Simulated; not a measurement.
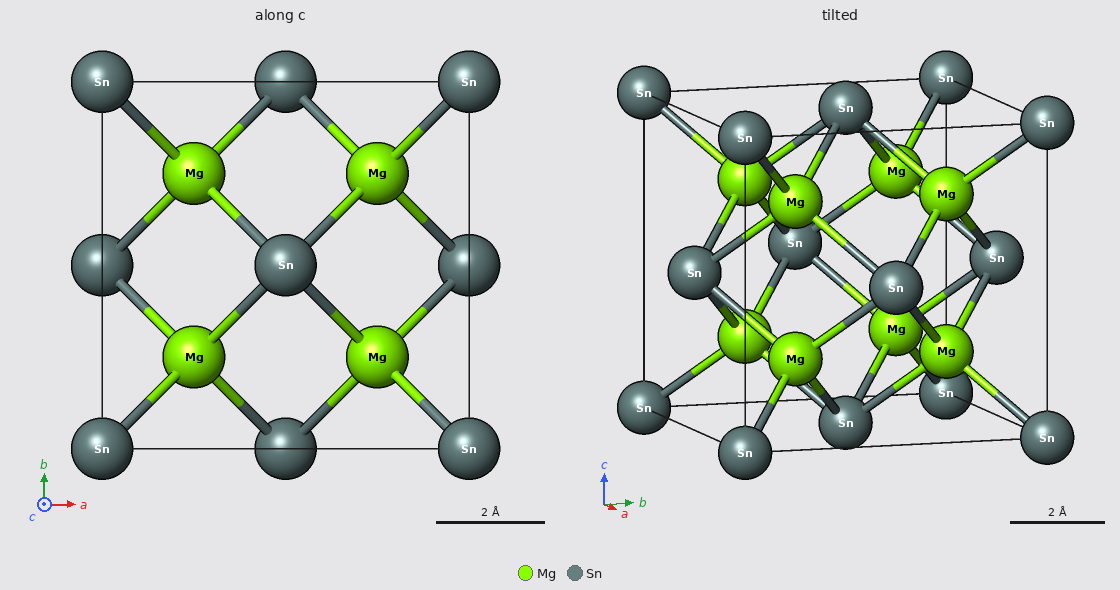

An orthographic ball-and-stick view of the structure, along the c axis and slightly off an axis. One conventional unit cell is framed, with atoms on its boundary repeated.

Mg2Sn, space group Fm-3m (No. 225), a = 6.82 Å, b = 6.82 Å, c = 6.82 Å, α = 90.00°, β = 90.00°, γ = 90.00°.

Setup: DFT r2SCAN, scalar-relativistic, plane waves, PAW; plane waves up to 500 eV, k-points about 0.13 Å⁻¹ apart, Gaussian smearing of 0.1 eV, no spin polarisation.

Is the electronic structure metallic or gapped?

Answer. A semiconductor at this level, with a gap of 0.15 eV, indirect; the smallest direct gap is 1.87 eV.

The model was built from a structure as deposited in the Crystallography Open Database. Earlier steps of the study may have refined or changed the cell and positions. The program was used for an electronic-structure calculation on it.

Cost: a run of the calculation behind this (3 atoms in its input, 2 SCF iterations) needed 14 s on one thread of Intel Xeon Platinum 8488C (Sapphire Rapids). The host was shared, so the time is rough. The program was a development build.
